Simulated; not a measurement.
**CuO: density, localisation and related maps**

Input

```
crystal:
  lattice:
    - [0.0, 2.1412390896, 2.1412390896]
    - [2.1412390896, 0.0, 2.1412390896]
    - [2.1412390896, 2.1412390896, 0.0]
  atoms:
    - { symbol: Cu, position: [0.0, 0.0, 0.0] }
    - { symbol: O, position: [0.5, 0.5, 0.5] }
basis:
  ecutwfc: 420
kpoints:
  mp_grid: { grid: [18, 18, 18] }
hamiltonian:
  xc: lda
scf:
  occupations: { method: gaussian, width: 0.1 }
output:
  forces: true
  stress: true
  eigenvalues: true
  populations: true
  write_density: true
  write_potential: true
  elf: true
  volumetric_format: npy
```

Run with:

```sh
dft run input.yaml --threads 1 --pin off --max-ram 2560MiB --backend cpu --events-out ev --progress --plain --runs-dir out
```

Below, planes, directions and counts refer to the conventional cell (a = 4.28 Å, b = 4.28 Å, c = 4.28 Å, α = 90.00°, β = 90.00°, γ = 90.00°).

Space group Fm-3m; a structure from a database of computed crystals, not necessarily the ambient phase; changed on purpose from its base cell (functional LDA, strained and moved within the space group); computed pressure about −20 GPa in this cell; computed without spin polarisation.

Level of theory: DFT LDA, scalar-relativistic, plane waves, PAW.

The density is the valence pseudo-density of a PAW calculation; it isn't the true density close to the nuclei.

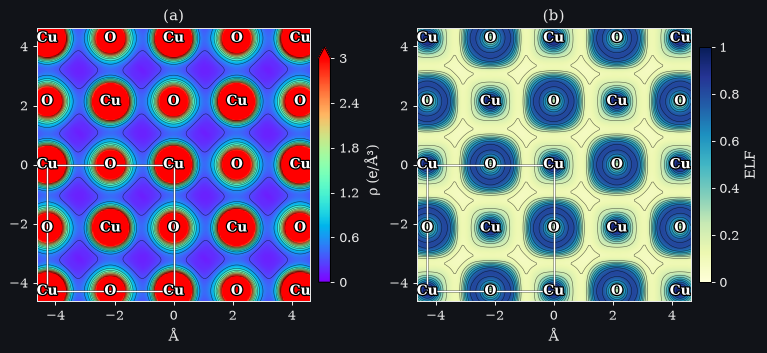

Figure 1. (a) valence electron density; (b) electron localisation function on the (010) plane of the conventional cell.

Q: Read the bonding off the picture.

A:
- The section cuts through Cu and O sites.
- Cu–O (2.14 Å): ρ at the midpoint is about 0.42 e/Å³; the ELF peaks at about 0.80 in the valence shell of O, 0.6 Å from its nucleus, and is about 0.15 at the midpoint (no shared electron pair shows on this line).
- Between the atoms the lowest density in this plane is 0.12 e/Å³.
- The features right at Cu lie inside the PAW spheres, where the map follows smoothed inner orbitals and isn't to be read closely.

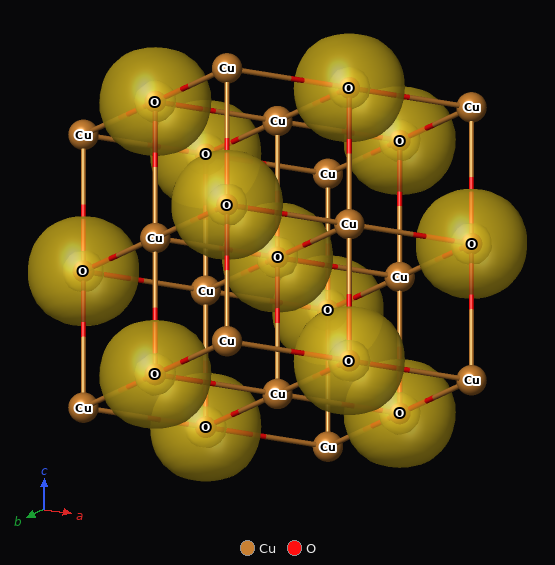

Figure 2. Isosurface of the ELF at 0.65 (yellow), seen at an oblique angle. Core shells and regions of very low density are left out. Sticks mark near contacts.

Q: Where are the electrons localised?

A: At this value the surface marks out four regions wrapped around O (the valence shell of each), counted in one cell of 8 atoms. Regions shared between cells count once.

Q: Metal or insulator at this level of theory?

A: It has no gap at the Fermi level in this calculation; for some compounds with open d or f shells that is a failure of the functional, or of the magnetic order tried, and not a property.

Timing: the LDA single point behind this (2 atoms in its input) took 11 s (wall time) on one thread (processor not recorded). The program was a development build.
